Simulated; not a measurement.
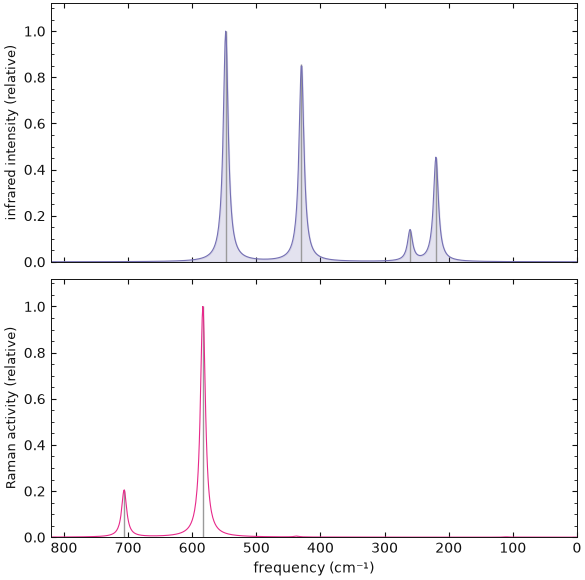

**Figure.** Infrared and Raman spectrum of the zone-centre phonons for SnO₂, space group P4_2/mnm (No. 136). Lines are broadened by Lorentzians of 9.4 cm⁻¹ full width; each panel is scaled to its strongest line. These are zero-field (TO) frequencies; inactive modes don't show.

The strongest infrared line is at 547.7 cm⁻¹, followed by 429.6 (86 % of it), 219.9 (45 % of it) and 260.3 (13 % of it). The strongest Raman line is at 583.3 cm⁻¹, followed by 706.1 (20 % of it). No mode is active in both spectra, the mutual exclusion of a crystal with an inversion centre.

Calculation: static Raman activity and infrared intensity of zone-centre phonons of an insulator with atoms at rest in the given cell, summed over the level, zero field, imaginary frequencies are negative; plane waves with PAW datasets. Level: PBE, no spin polarisation.

wave cutoff 420 eV; k mesh 6×6×8; occupations fixed; pressure 0 GPa.

Starting cell:
```
Sn O
1.0
     4.82740    0.00000    0.00000
     0.00000    4.82740    0.00000
     0.00000    0.00000    3.23821
Sn O
2 4
Direct
  0.00000 0.00000 0.00000
  0.50000 0.50000 0.50000
  0.30657 0.30657 0.00000
  0.19343 0.80657 0.50000
  0.69343 0.69343 0.00000
  0.80657 0.19343 0.50000
```

Limits of the calculation: a crossing between the sampled k points may be missed; response not fully shown to be converged on the k mesh.

A run of the PBE phonon calculation behind this needed 12 min (wall time) on 2 threads of Arm Neoverse V2, with a peak memory of 1.7 GiB. The command was `dft run input.yaml --threads 2 --pin off --max-ram 6144MiB --backend cpu --events-out ev --progress --plain --runs-dir out`. The host was shared, and the program was a development build.
